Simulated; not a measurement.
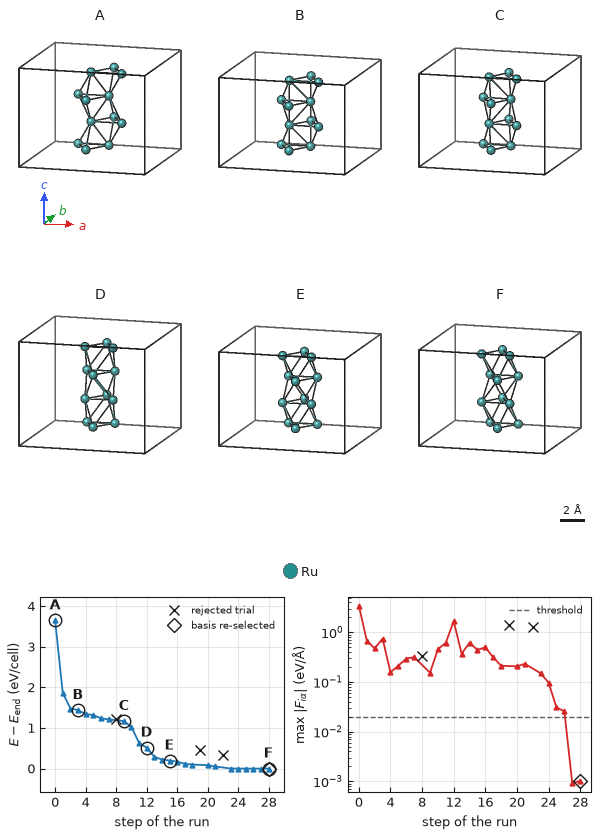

Frames of a relaxation of a wire of composition Ru, marked on the history of the run. The picture is a ball-and-stick view of the 2 repeat of the cell, with the vacuum cut short, seen slightly off an axis.

Case: wire along [0 0 1], 6 atoms a period.

The calculation used DFT PBEsol, scalar-relativistic, plane waves, PAW. Settings: plane-wave cutoff 420 eV; k-point mesh 1 × 1 × 13; occupations gaussian; smearing width 0.05 eV; no spin polarisation; cell relaxed at fixed a, b, alpha, beta, gamma; force threshold 0.02 eV/Å; at most 45 steps.

**Describe the path.**

The energy falls by 3.647 eV per cell of the calculation in 24 accepted moves (28 points after the start). Largest force component: 3.5 eV/Å at the start, 0.001 eV/Å at the end. The line search rejected the trial steps at points 8, 19, 22 of the run, counted from 0. The SCF was repeated once at an unchanged geometry on a basis and grid sized afresh for the cell, which shifted the energy by 1.0 meV per cell of the calculation at most. The largest moves relative to the structure's centre, 1.03 Å, are those of Ru atoms. Along the periodic axis the drawn cell goes c 8.504 → 8.259 Å (−2.9 %). Some distances before and after: Ru–Ru 3.764 → 2.321 Å, Ru–Ru 2.633 → 3.784 Å, Ru–Ru 2.690 → 2.466 Å, Ru–Ru 2.690 → 2.533 Å. New near contacts form: Ru–Ru (3.76 → 2.32 Å). Near contacts open: Ru–Ru (2.63 → 3.78 Å). Bond angles that change, for instance: Ru–Ru–Ru 59.3° → 95.5°, Ru–Ru–Ru 120.7° → 84.5°, Ru–Ru–Ru 145.7° → 132.9°. Cost: 100 s on 4 threads of Intel(R) Xeon(R) 6975P-C (Granite Rapids) (shared host), peak memory 1.4 GiB. Energy changes below include the shifts from bases selected anew. From step 0 to 3: Ru atoms move most (0.27 Å), energy −2.208 eV per cell of the calculation. From step 3 to 9: Ru atoms move most (0.18 Å), energy −0.269 eV per cell of the calculation. From step 9 to 12: Ru atoms move most (0.36 Å), energy −0.655 eV per cell of the calculation. From step 12 to 15: Ru atoms move most (0.22 Å), energy −0.319 eV per cell of the calculation. From step 15 to 28: Ru atoms move most (0.17 Å), energy −0.197 eV per cell of the calculation.

Limits of the set-up: the k-point mesh may be coarse for a cell with partly filled bands.
